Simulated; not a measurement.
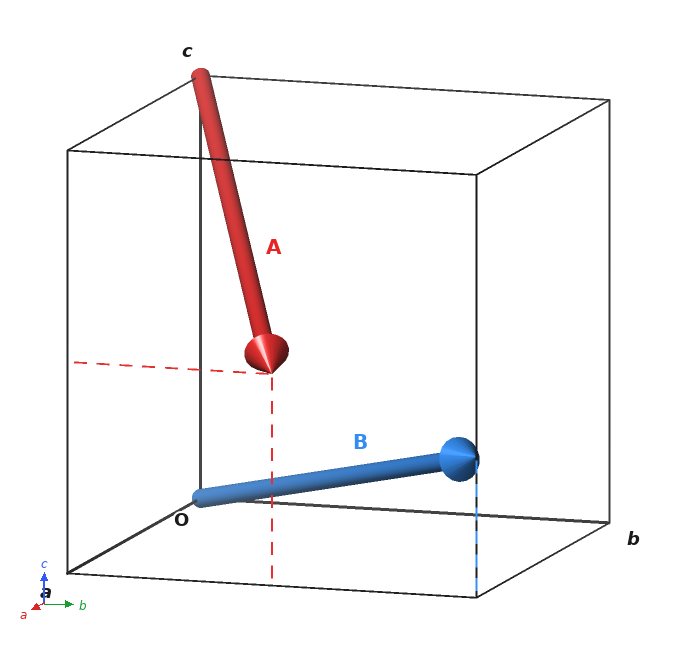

Each arrow starts at a corner of the unit cell and ends on its surface; where a tip isn't a corner, dashed lines run from it parallel to the axes. Crystal: LaN, the end point of a relaxation with DFT, HSE06, plane waves, PAW. Symmetry computed with spglib at a tolerance of 0.002 Å; standard conventional cell.

a = 5.288 Å, b = 5.288 Å, c = 5.288 Å, α = 90.00°, β = 90.00°, γ = 90.00°.

Question: Index the directions.

Answer: Arrow A runs from (0, 0, 1) to (1, 1/2, 1/2), so [2 1 −1]; Arrow B runs from (0, 0, 0) to (1, 1, 1/3), so [3 3 1].

Question: How long is the vector ua + vb + wc in each case, and what angles do the directions make?

Answer: A 12.953 Å; B 23.050 Å. A–B: 41.5°.

Question: In Fm-3m (No. 225), how many directions are equivalent to A (Laue class m-3m, both senses counted)?

Answer: 24.

The HSE06 relaxation behind this (2 atoms in its input) took 2.9 min (wall time) on 2 threads of Arm Neoverse N1. The host was shared, and the program was a development build.
